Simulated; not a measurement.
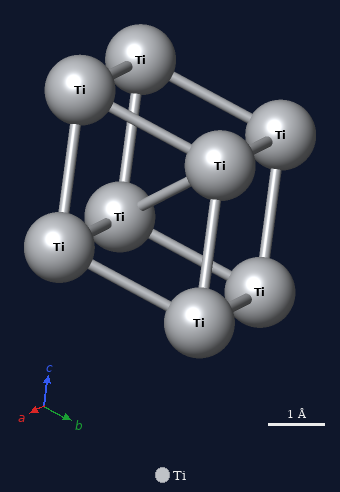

*The input geometry (ball-and-stick view of the cell of the calculation, seen slightly off an axis).*

# Band-structure calculation of Ti

- system: Ti (I4/mmm, 1 atom in the cell)
- method: DFT, PBE, all-electron LAPW, scalar-relativistic, no spin polarisation

The structure derives from an entry of the Crystallography Open Database. It belongs to a series of runs on one base structure; here: zz strain of +2 %.

**Output**
```
LAPW: plane waves up to 8.255 Å⁻¹, error target 2.5e-4 eV per atom; small_component_spin mean_spin; Ti in spheres of 1.431 Å, 12 of its electrons in bands, Dirac shells [] (how accurate: hamiltonian.pseudopotentials.lapw.basis_error, Limitations)
Engine: dft, x86_64-unknown-linux-gnu
Pseudopotentials: kind: all_electron
Pseudopotential: Ti, LAPW, valence charge 12, lapw/all_electron/scalar/gaussian/Ti, Koelling and Harmon's equation, gaussian nucleus
Functional definition: PBE
  parameter kappa = 0.804
  parameter beta = 0.06672455060314922
  exchange = pbe_x(kappa = kappa, mu = beta*pi^2/3)
  correlation = pbe_c(beta = beta)
Crystal: 1 atoms, lattice volume = 18.030 Å³
Basis set: ecut = 259.64092334908094 eV, 177 PW (Γ), exchange–correlation at level 2
Bands: 10, of which v1, the nominal top of the filled ones, is band 6 counted from 1 (5 counted from 0)
Symmetry: 16 space group operations
Space group: I4/mmm (ITA 139), of the structure as read, at distance tolerance 2.6e-5 Å
k-points: 244 of 2744
Non-local potential: Ti, projectors of the file, none
Initial density: superposition of atomic densities (chi_scale 0.1, normalization cell)
Initial wavefunctions: plane waves of lowest kinetic energy (no species holds an atomic orbital)
Functional: x = pbe(κ = 0.804, μ = 0.2195149727645171), c = pbe(β = 0.06672455060314922)
iter 1 solved again at ethr=6.32e-4 eV; its pass at ethr=1.00e-1 eV (dr2=7.58e-2 eV) is discarded
SCF iter   1: F=—  HF=-23233.385240 eV  |F-HF|=—  |Δ(HF+E_count)|=         —  Δρ=2.35e-2  dr2=7.63e-2  ethr=6.32e-4  ⟨swp⟩=2.7  Hψ=17905  notcnv=0
preconditioner: auto → none  [metal: Δε(μ)=0.007 eV  Ē_g=4.336 eV  σ=0.050 eV  W_gap=0.03  n_scr=0 (ndim 8)  ℏωp=17.5 eV  f_vac=0.000  D(μ)=2.50/eV (n_scr^D=42)]
iter 2 solved again at ethr=3.38e-6 eV; its pass at ethr=6.32e-4 eV (dr2=4.05e-4 eV) is discarded
SCF iter   2: F=—  HF=-23233.239885 eV  |F-HF|=—  |Δ(HF+E_count)|=   1.45e-1  Δρ=1.86e-3  dr2=4.04e-4  ethr=3.38e-6  ⟨swp⟩=2.7  Hψ=13458  notcnv=0
SCF iter   3: F=—  HF=-23233.218250 eV  |F-HF|=—  |Δ(HF+E_count)|=   2.16e-2  Δρ=2.86e-3  dr2=1.12e-3  ethr=3.36e-6  ⟨swp⟩=3.0  Hψ=8592  notcnv=0
SCF iter   4: F=—  HF=-23233.218198 eV  |F-HF|=—  |Δ(HF+E_count)|=   5.15e-5  Δρ=1.80e-4  dr2=4.03e-6  ethr=3.36e-6  ⟨swp⟩=2.0  Hψ=7191  notcnv=0
SCF iter   5: F=—  HF=-23233.218199 eV  |F-HF|=—  |Δ(HF+E_count)|=   1.14e-6  Δρ=3.10e-5  dr2=1.24e-7  ethr=3.36e-8  ⟨swp⟩=2.2  Hψ=7238  notcnv=0
SCF iter   6: F=-23233.218199 eV  HF=-23233.218199 eV  |F-HF|=8.84e-9  |Δ(HF+E_count)|=   3.03e-7  Δρ=3.47e-6  dr2=1.31e-9  ethr=1.04e-9  ⟨swp⟩=2.2  Hψ=7235  notcnv=0
SCF 1 converged in 6 iterations: F = -23233.218199 eV  dr2 = 1.31e-9
NSCF: frozen V_eff on 41 k-points
SCF converged after 6 iterations
Free energy (F): -23233.218199 eV
Harris-Foulkes:  -23233.218199 eV  (|F-HF|=8.84e-9)
Internal energy: -23233.197308 eV  (E = F + TS)
E sigma→0 (E₀):  -23233.207753 eV
Entropy (-TS):   -0.020891 eV (-20.891 meV/atom)
Fermi energy:    12.948674 eV
--- Per-component energies (eV) ---
  E_band       = -159.380816
  E_kinetic    = 23456.081671
  E_xc         = -1147.672117
  E_electrostatic = -45541.606862  (all electrons and nuclei)
  E_smearing   = -0.020891  (= −TS)
  E_closure    = 0.000000  (closes the sum)
  E_atoms      = -23226.621050  (free atoms, spherical and without spin; not in F)
  Σ components = -23233.218199   (vs F -23233.218199, Δ=0.00e0)
  Basis errors (estimates in eV, not in F): energy 2.8e-5 per atom: plane waves 2.2e-5 (1.1e-5 summed), levels above the bands 1.0e-68, relativity 2.8e-9, radial functions 5.8e-6, core shells 3.3e-8; eigenvalues (radial functions only) 2.3e-7; not estimated: angular momenta, meshes, grids; target (lapw.basis_error) 2.5e-4; muffin-tin radii Ti 1.431 Å
--- Forces (eV/Å), atoms counted from 1 ---
  atom   1  Ti     0.00000000    -0.00000000     0.00000000
  max |Σ_I F_I| component: 5.55e-32 eV/Å
--- Stress (GPa, compression-positive) ---
       -4.437743      -0.000000       0.000000
       -0.000000      -4.437743      -0.000000
        0.000000      -0.000000      -3.960710
  P = ⅓ Tr σ = -4.2787 GPa (-42.787 kbar)
--- Band table (eV; the first three rows and the last of 244) ---
  k-point 0: bands = ["-43.6168", "-19.5280", "-19.5280", "-19.5263", "7.1022", "13.8667", "13.8667", "13.9995", "15.5100", "15.6645"]
  k-point 1: bands = ["-43.6112", "-19.5587", "-19.5361", "-19.5285", "7.2726", "13.7872", "13.9733", "13.9887", "15.5197", "15.5795"]
  k-point 2: bands = ["-43.5954", "-19.6439", "-19.5637", "-19.5298", "7.7651", "13.5721", "13.8511", "14.3434", "15.4234", "15.5529"]
  k-point 243: bands = ["-43.4233", "-19.9546", "-19.9327", "-19.9327", "10.9423", "10.9915", "16.6756", "16.7088", "16.7088", "20.6609"]
```

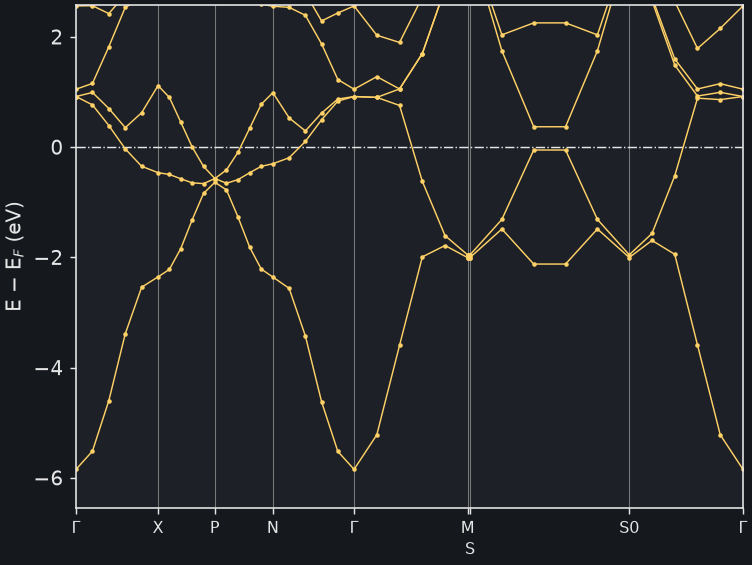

*Band structure along Γ–X–P–N–Γ–M–S–S0–Γ, with energies from the Fermi level.*

Bands cross the Fermi level: a metal at this level of theory.

The run was set up as follows.

**The input**
```yaml
crystal:
  lattice:
    - [-1.641, 1.641, 1.67382]
    - [1.641, -1.641, 1.67382]
    - [1.641, 1.641, -1.67382]
  atoms:
    - { symbol: Ti, position: [0.0, 0.0, 0.0] }
kpoints:
  mp_grid: { grid: [14, 14, 14] }
  band_path:
    path:
      - [0.0, 0.0, 0.0]
      - [0.0, 0.0, 0.5]
      - [0.25, 0.25, 0.25]
      - [0.0, 0.5, 0.0]
      - [0.0, 0.0, 0.0]
      - [0.5, 0.5, -0.5]
      - [0.4902921953, 0.5097078047, -0.4902921953]
      - [-0.4902921953, 0.4902921953, 0.4902921953]
      - [0.0, 0.0, 0.0]
    npoints: 5
scf:
  occupations: { method: fermi_dirac, width: 0.05 }
hamiltonian:
  xc: pbe
  pseudopotentials: { kind: all_electron, lapw: { basis_error: 0.00025 } }
output:
  forces: true
  stress: true
  eigenvalues: true
```

Command:
```bash
dft run input.yaml --threads 1 --pin off --max-ram 3072MiB --backend cpu --events-out ev --progress --plain --runs-dir out
```

**Key numbers**

```tsv
quantity	value
outcome	converged
space group (tolerance 0.01 Å)	I4/mmm (139)
electrons in bands	12
free energy	−23233.2182 eV
Fermi energy	12.949 eV
pressure	−4.28 GPa
electronic character	metal
largest force (length of the vector)	under 0.001 eV/Å
hardware	1 thread of Intel Xeon (Granite Rapids), 64 GiB of memory available, shared host
wall time	8.1 s
peak memory	0.41 GiB
```
